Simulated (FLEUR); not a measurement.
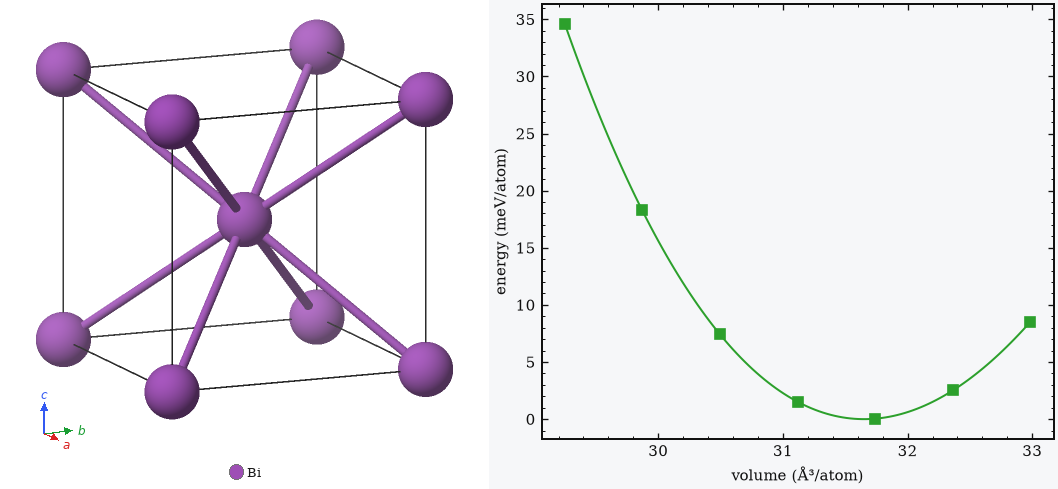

How it was computed, with FLEUR MaX-R8.1 (later development tree): all-electron LAPW DFT, no spin polarisation; energies at scaled volumes of the given cell, shape and fractions fixed, counted from the fit's minimum, third-order Birch-Murnaghan fit. Level: PBE.

```
         setting                         value
          k mesh                         9×9×9
     occupations                   Fermi–Dirac
  smearing width                       0.05 eV
      potentials                  all electron
program settings  basis FLAPW, kmax 4.1 1/bohr
```

Starting cell:
```
Bi
1.0
    -1.98143    1.98143    1.98143
     1.98143   -1.98143    1.98143
     1.98143    1.98143   -1.98143
Bi
1
Direct
  0.00000 0.00000 0.00000
```

Energy against volume for Bi, space group Im-3m (No. 229). The conventional cell is drawn beside the plot.

A third-order Birch–Murnaghan fit gives V0 = 31.65 Å³/atom, B0 = 52.5 GPa and B′ = 4.6. The energy is 34.58 meV/atom at volume 29.25 Å³/atom and 8.49 meV/atom at 32.98 Å³/atom; the lowest computed point is at volume 31.74 Å³/atom (0.03 meV/atom), and no other minimum shows.

Caveats: spin-orbit coupling left out, heavy elements.
